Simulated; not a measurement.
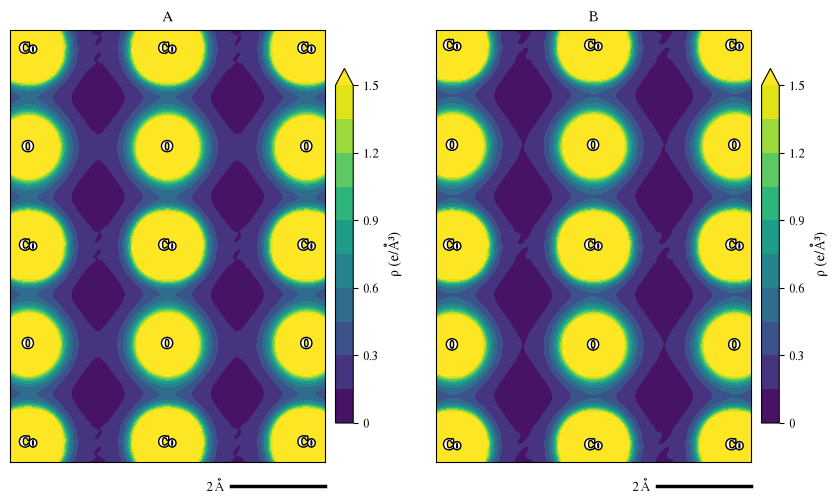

CoO. The valence pseudo-density of two cells that differ in size, on the (11̄0) plane of each (indices in the axes of the calculation cell), at one length scale and on one colour scale: B has 9.5 Å³ an atom and A 9.1.

Level of theory: Kohn-Sham DFT of a periodic cell, LDA, built-in PAW.

The larger cell:

```
Co O
1.0
     0.00000    2.11719    2.11719
     2.11719    0.00000    2.11719
     2.11719    2.11719    0.00000
Co O
1 1
Direct
  0.00000 0.00000 0.00000
  0.50000 0.50000 0.50000
```

The smaller cell: a = 2.953 Å, b = 2.953 Å, c = 2.953 Å, α = 60.00°, β = 60.00°, γ = 60.00°.

### What changes from the larger cell to the smaller?

From the larger cell to the smaller, the shortest Co–O contact goes from 2.12 to 2.09 Å, and the density at its midpoint from 0.44 to 0.47 e/Å³; the pressure goes from −17 to −11 GPa; the largest moment (Co) goes from 2.4 to 2.2 μB.

Time and hardware: of two timed runs behind this (LDA single point; inputs of 2 atoms), the shorter took 2.2 s of wall time and the longer 2.6 s, on 2 threads of Arm Neoverse V2. The hosts were shared, so the times are rough. The program was a development build.
